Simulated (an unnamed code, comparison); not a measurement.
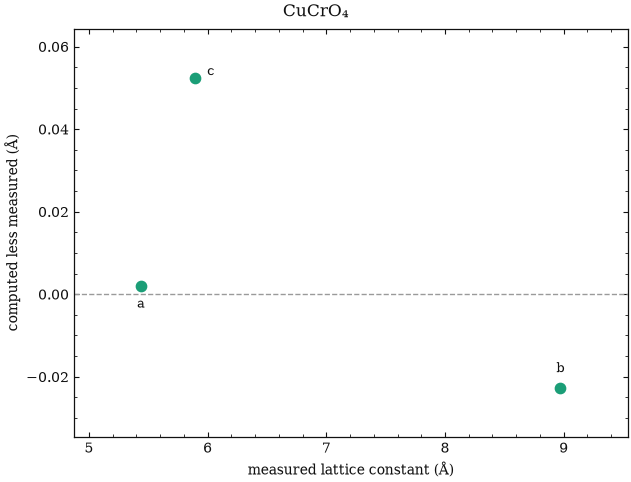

Calculation (unnamed code): density functional and related methods for the ideal system with static nuclei, beside a published experiment.

- measurement temperature: 300 K
- method: PBE+U+D3(BJ)
- wave cutoff: 420 eV
- k mesh: 4x4x4

**Figure.** Comparison of calculated and measured values of the lattice constant for CuCrO₄, space group Cmcm (No. 63). The deviations are plotted against the measured values.

The measurement: x-ray powder diffraction, Rietveld; powder.

The mean deviation, computed less measured, is 0.011 Å and the mean absolute deviation 0.026 Å. The largest miss is that of c: 5.943 computed against 5.890 Å measured. The values, computed (measured): a 5.441 (5.439); b 8.950 (8.972); c 5.943 (5.890).

Notes kept with the whole set of runs made for this paper; some concern runs or levels that aren't shown here:
- Runs in an order other than the parallel one start from the cell relaxed with parallel moments.
- Several PBE+D3(BJ) runs start on purpose from the saved state of the run before and warn of a different spin seed; their moments stay within 0.005 μB of the ground state's.
- Several PBE+U+D3(BJ) runs start on purpose from the saved state of the run before and warn of a different spin seed; their moments stay within 0.005 μB of the ground state's.
- Several r2SCAN+D3(BJ) runs start on purpose from the saved state of the run before and warn of a different spin seed; their moments stay within 0.005 μB of the ground state's.
- Under +U the open shells can settle in a state that is not the lowest; the run searched for lower states on a coarse mesh only.
- the start cell is a database cell that was itself relaxed by computation, not a measured one; it is no yardstick for the cells computed here.

Wall times with 12 atoms in the input, where recorded: PBE+U+D3(BJ) cell relaxation, 44 s on 8 threads of Intel Xeon at 2.1 GHz (Emerald Rapids); r2SCAN+D3(BJ) cell relaxation, 62 s on 8 threads of Arm Neoverse V1; PBE+D3(BJ) cell relaxation, 3 min on 4 threads of Arm Neoverse V1. Launch command of the longest: `dft run input.yaml --threads 4 --pin off --max-ram 10240MiB --backend cpu --events-out ev --progress --plain --runs-dir out`. Each time covers all that its run computed. The hosts were shared with other jobs. The unnamed code was a development build.
